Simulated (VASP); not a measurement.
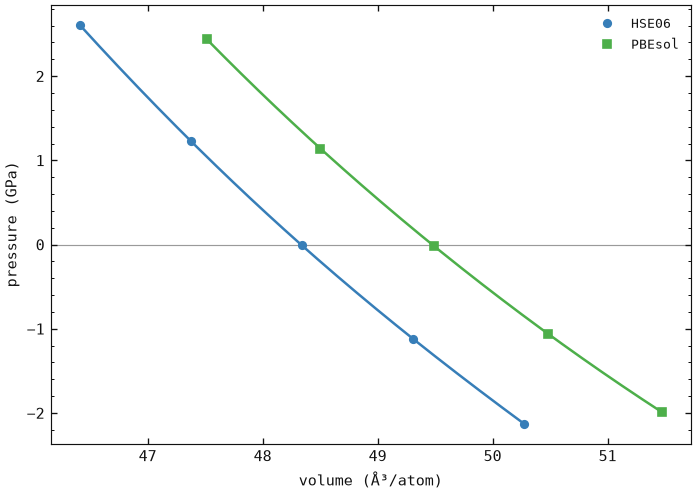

The picture above shows the pressure against volume, with one curve for each functional, for MoS₂ (space group P-6m2).

Method: plane-wave DFT, no spin polarisation; energies at scaled volumes of the given cell, shape and fractions fixed, counted from the fit's minimum, third-order Birch-Murnaghan fit (VASP 6.6.1). All runs: no spin polarisation.

| setting | value |
| --- | --- |
| occupations | Gaussian |
| smearing width | 0.02 eV |
| potentials | VASP PAW PBE potentials, recommended |
| wave cutoff | 520 eV |

Settings that differ: HSE06: k mesh 6×6×1; PBEsol: k mesh 8×8×2.

Order the curves by fitted equilibrium volume, smallest first.

HSE06 48.360, PBEsol 49.501 Å³/atom.

Order the curves by fitted bulk modulus, smallest first.

PBEsol 54.9, HSE06 58.7 GPa.

For HSE06: read off the course of the pressure.

It falls from 2.61 GPa at volume 46.41 Å³/atom to −2.13 GPa at 50.28 Å³/atom, and changes sign near 48.33 Å³/atom.

Keep in mind: the atomic fractions, and in a volume scan the shape, are frozen while scaling, which makes layered, chain and framework solids too stiff.

Wall time of the runs with 3 atoms in the input: PBEsol equation of state (6 runs), 54 s to 5.3 min each on one MPI rank of Intel Xeon Platinum 8259CL (Skylake/Cascade Lake); HSE06 equation of state (6 runs), 1.9 to 9.7 min each on 4 MPI ranks of Intel Xeon Platinum 8488C (Sapphire Rapids). Each time covers all that its run computed. The hosts were shared, so the times are rough.
